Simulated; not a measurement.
System: TiRh₃, space group Pm-3m (No. 221).

The given structure:
```yaml
crystal:
  lattice:
    - [3.80226, 0.00000, 0.00000]
    - [0.00000, 3.80226, 0.00000]
    - [0.00000, 0.00000, 3.80226]
  atoms:
    - { symbol: Ti, position: [0.00000, 0.00000, 0.00000] }
    - { symbol: Rh, position: [0.00000, 0.50000, 0.50000] }
    - { symbol: Rh, position: [0.50000, 0.00000, 0.50000] }
    - { symbol: Rh, position: [0.50000, 0.50000, 0.00000] }
```

Input of one of the runs behind the figure:
```
crystal:
  lattice:
    - [3.8022578159, 0.0, 0.0]
    - [0.0, 3.8022578159, 0.0]
    - [0.0, 0.0, 3.8022578159]
  atoms:
    - { symbol: Ti, position: [0.0, 0.0, 0.0] }
    - { symbol: Rh, position: [0.0, 0.5, 0.5] }
    - { symbol: Rh, position: [0.5, 0.0, 0.5] }
    - { symbol: Rh, position: [0.5, 0.5, 0.0] }
basis:
  ecutwfc: 420
kpoints:
  mp_grid: { grid: [12, 12, 12] }
hamiltonian:
  xc: pbesol
scf:
  occupations: { method: fermi_dirac, width: 0.15 }
output:
  eigenvalues: true
phonons:
  method: dfpt
  eigenvectors: true
```

Command:
```bash
dft run input.yaml --threads 1 --pin off --max-ram 3072MiB --backend cpu --events-out ev --progress --plain --runs-dir out
```

Calculation: mode Grüneisen parameters, minus d ln(frequency) over d ln(volume), from cells at 0.98 and 1.02 times the rest volume with shape and atoms relaxed, modes matched by rank; plane waves with PAW datasets, Γ-centred k mesh. Level: PBEsol, no spin polarisation.

wave cutoff 420 eV; k mesh 12×12×12; occupations Fermi–Dirac; smearing width 0.15 eV; phonon method linear response; q mesh 1×1×1.

What does the calculation give for the mode Grüneisen parameters against frequency?

They run from 2.21 to 2.89; none is negative, so every mode shown stiffens under compression.

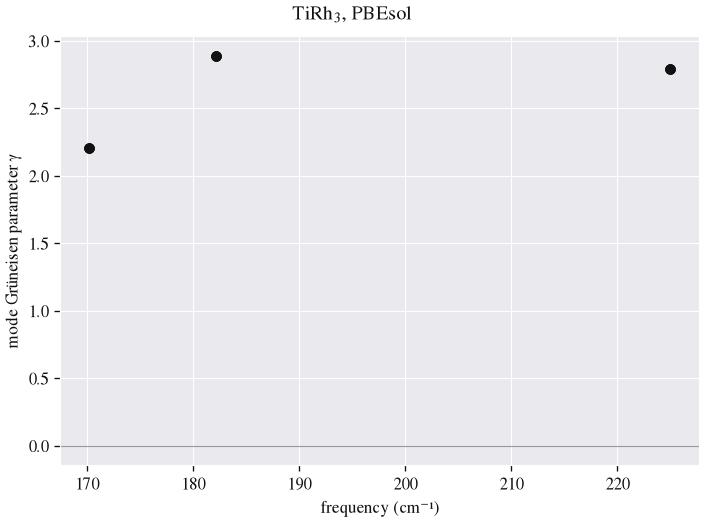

Note: metal sensitive to the k mesh.

Wall-clock times: PBEsol single point (2 runs, 4 atoms), 9.1 to 10 s each; PBEsol cell relaxation (4 atoms), 30 s; PBEsol phonon run (3 runs), 4.6 to 7.1 min each. They ran on one thread of Arm Neoverse V1 or Arm Neoverse V2. Each time covers all that its run computed. The hosts were shared, and the program was a development build.
